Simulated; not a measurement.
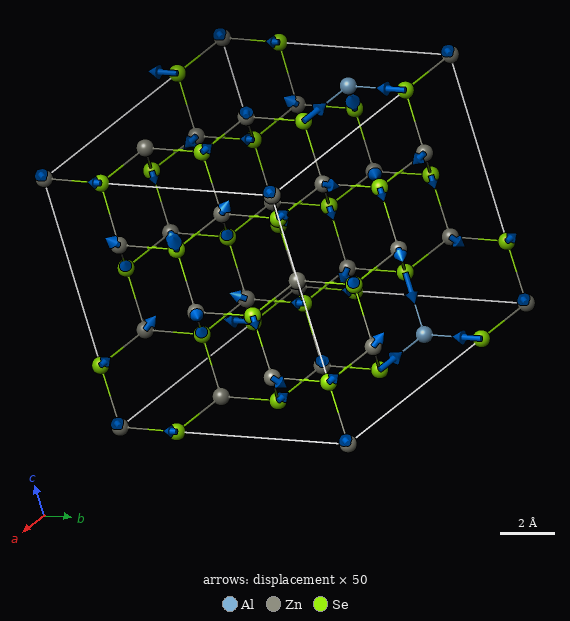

A relaxation of a defect cell of composition AlZn$_{15}$Se$_{16}$ (cell charge +1). The starting structure is drawn; blue arrows show the displacements, 50 times their true length.

Style: ball-and-stick. Shown: the cell of the calculation, from a free direction.

The calculation used DFT PBEsol, scalar-relativistic, plane waves, PAW. Set-up: plane-wave cutoff 420 eV; k-point mesh 2 × 2 × 2; occupations gaussian; smearing width 0.02 eV; mesh shifted by (0.5, 0.5, 0.5); no spin polarisation; atoms relaxed in a fixed cell; force threshold 0.03 eV/Å; at most 40 steps.

Q: Describe the change and its energy.

A: Over 2 geometry steps the energy falls by 20.3 meV per cell of the calculation. Largest force component: 0.15 eV/Å at the start, 0.0044 eV/Å at the end. The largest moves, 0.026 Å, are those of Se atoms. By element the largest moves are Se 0.026 Å, Zn 0.015 Å. Al stays in place. The cell stays as it was. Among the contacts that change: Al–Se 2.444 → 2.418 Å, Se–Zn 2.466 → 2.481 Å, Se–Zn 2.429 → 2.425 Å, Se–Zn 2.436 → 2.440 Å.

Limits of the set-up: the cell is charged, on a uniform background, and energies carry no finite-size correction.

The PBEsol relaxation behind this (32 atoms in its input) needed 40 s of wall time on 8 threads of Arm Neoverse V1, with a peak memory of 2.2 GiB. Launch command: `dft run input.yaml --threads 8 --pin off --max-ram 16384MiB --backend cpu --events-out ev --progress --plain --runs-dir out`. The host was shared, and the program was a development build.
